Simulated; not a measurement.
```
CELL_PARAMETERS angstrom
2.97732 0.00000 0.00000
0.00000 2.97732 0.00000
0.00000 0.00000 2.97732
ATOMIC_POSITIONS crystal
Al 0.00000 0.00000 0.00000
Rh 0.50000 0.50000 0.50000
```

Space group Pm-3m; a structure from a database of computed crystals, not necessarily the ambient phase; the program warned that a starting moment wasn't kept; spin-polarised, but the moments vanished.

These are results of an electronic-structure code, DFT, r2SCAN, PAW with the program's default frozen-core files, scalar-relativistic, not measurements.

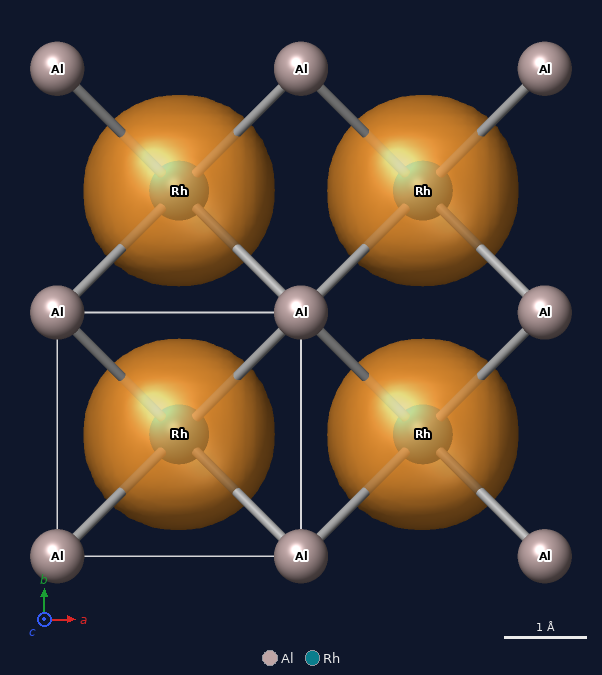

AlRh. Isosurface of the valence electron density at 0.4 e/Å³ (orange), seen along the c axis. Sticks mark near contacts.

**Which contacts does the surface bridge?**

At this value the density breaks into separate islands; it holds about 75 % of the electrons treated as valence (semicore included). It bridges none of the near contacts. It is pinched off along the shortest Al–Rh (2.58 Å) contacts. On the grid the lowest density along these lines, outside the cores, is 0.25 e/Å³ (Al–Rh, 2.58 Å).

Cost: the run behind this (2 atoms in its input) needed 20 s (wall time) on one thread of Arm Neoverse V1, with a peak memory of 0.37 GiB. The command was `dft run input.yaml --threads 1 --pin off --max-ram 3072MiB --backend cpu --events-out ev --progress --plain --runs-dir out`. The host was shared with other jobs. The program was a development build.
